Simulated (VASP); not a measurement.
Consider BaO.

Input

```
ALGO = Fast ; EDIFF = 1E-7
ENCUT = 520 ; GGA = PE
ISIF = 2 ; ISMEAR = 1
LASPH = True ; LCHARG = True
LELF = True ; LREAL = False
LVHAR = True ; LWAVE = False
NBANDS = 24 ; NELM = 100
PREC = Accurate ; SIGMA = 0.02
```

Run with:

```sh
cat potpaw_PBE.64/Ba_sv/POTCAR potpaw_PBE.64/O/POTCAR > POTCAR
mpirun -np 1 vasp_std > vasp.out
```

Below, planes, directions and counts refer to the conventional cell (a = 3.82 Å, b = 3.82 Å, c = 6.65 Å, α = 90.00°, β = 90.00°, γ = 120.00°).

Space group P6₃/mmc; a structure from a database of computed crystals, not necessarily the ambient phase.

Level of theory: Kohn-Sham DFT of a periodic cell, PBE, VASP PAW PBE potentials, recommended in VASP.

> What will maps of the valence pseudo-density and electron localisation function show?

Ba–O (2.76 Å): ρ at the midpoint is about 0.23 e/Å³; the ELF is about 0.15 at the midpoint: an ionic contact with no shared pair.

> Does the calculation give a band gap?

It is gapped, with a Kohn–Sham gap of 2.5 eV on the k-point mesh, an upper bound to the gap of this method.

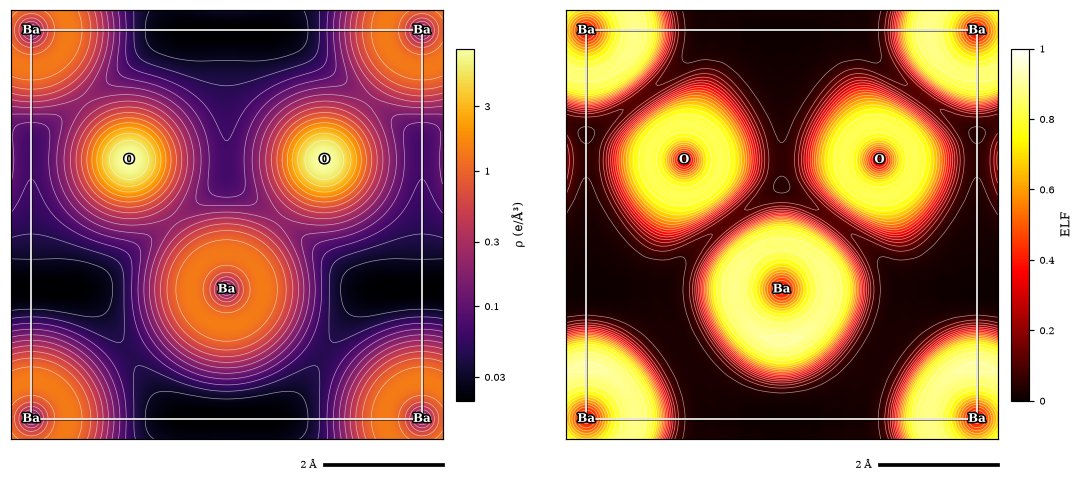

Computed valence pseudo-density and electron localisation function on the (110) plane of the conventional cell, in this order. 

In a PAW calculation such maps are meaningful between the atoms, not at the nuclei.

The PBE single point behind this (4 atoms in its input) needed 37 s (wall time) on one MPI rank of Intel Xeon Platinum 8488C (Sapphire Rapids). The host was shared, so the time is rough.
